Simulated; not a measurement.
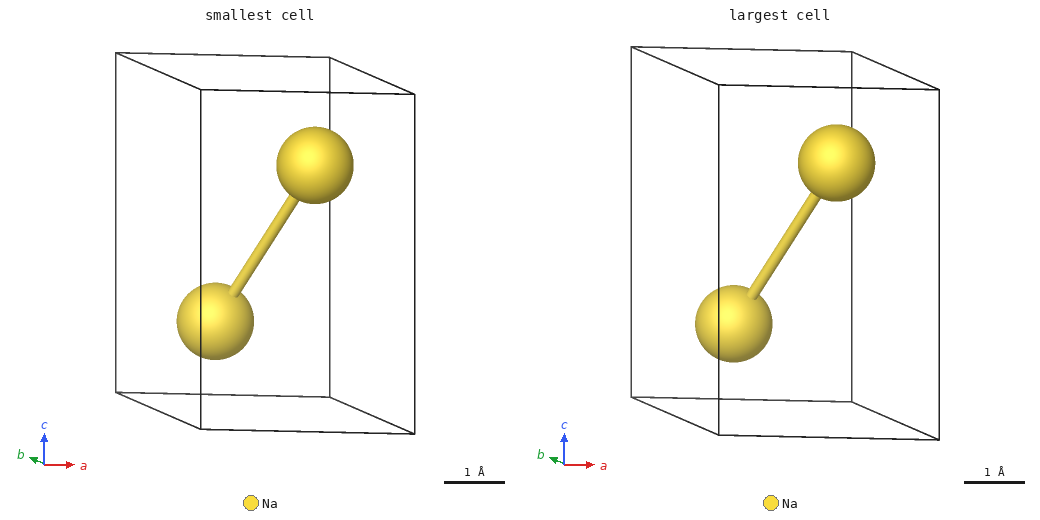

Na, hexagonal close-packed (Mg type), space group P6₃/mmc (No. 194), relaxed (cell and atoms, zero pressure) with four choices of dispersion term on top of PBEsol; the smallest and the largest of the relaxed conventional cells are drawn to one scale (sticks follow a distance rule). The start was a measured structure from the Crystallography Open Database. This isn't the form of Na at room conditions, which is bcc.

Alike in all runs: unnamed code; functional PBEsol; potentials built-in PAW; cutoff 420 eV; k mesh 8 × 8 × 5 on the run's cell of 2 atoms; occupations fermi-dirac, width 0.05 eV; no spin polarisation; no spin-orbit coupling. All runs are metallic.

```tsv
level	volume (Å³/atom)	a (Å)	c (Å)
D3(BJ)-ATM	33.31	3.633	5.827
none	36.28	3.738	5.997
D3(BJ)	?	?	?
D4	36.09	3.731	5.986
```

**Fill in the row of D3(BJ).**

Volume 33.08 Å³/atom; a 3.624 Å; c 5.816 Å. That is the smallest volume of all.

**Order the levels by the relaxed volume, smallest first.**

D3(BJ) (33.08 Å³/atom), D3(BJ)-ATM (33.31 Å³/atom), D4 (36.09 Å³/atom), none (36.28 Å³/atom). Rows within a few tenths of a per cent can't be told apart.

**The deposited cell has 37.81 Å³/atom. Which level comes closest?**

none, off by −4.1 %; the range runs from −12.5 to −4.1 %. The runs are static, without thermal expansion or zero-point motion.

Caveat: the plane-wave basis is chosen anew once the cell has moved, so the energies of steps on either side of that aren't comparable; the relaxed volumes lie -13 to -4 % from the starting cell; pairwise dispersion terms can overbind metals strongly.

Cost: 4 timed runs behind this (inputs of 2 atoms) took 3.4 to 4 s of wall time each, on 2 threads of Arm Neoverse V2. Of these: PBEsol+D4 cell relaxation, 3.4 s; PBEsol cell relaxation, 3.6 s; PBEsol+D3(BJ) cell relaxation, 3.9 s. Launch command: `dft run input.yaml --threads 2 --pin off --max-ram 5632MiB --backend cpu --events-out ev --progress --plain --runs-dir out`. This isn't a like-for-like benchmark. The hosts were shared with other jobs. The program was a development build.
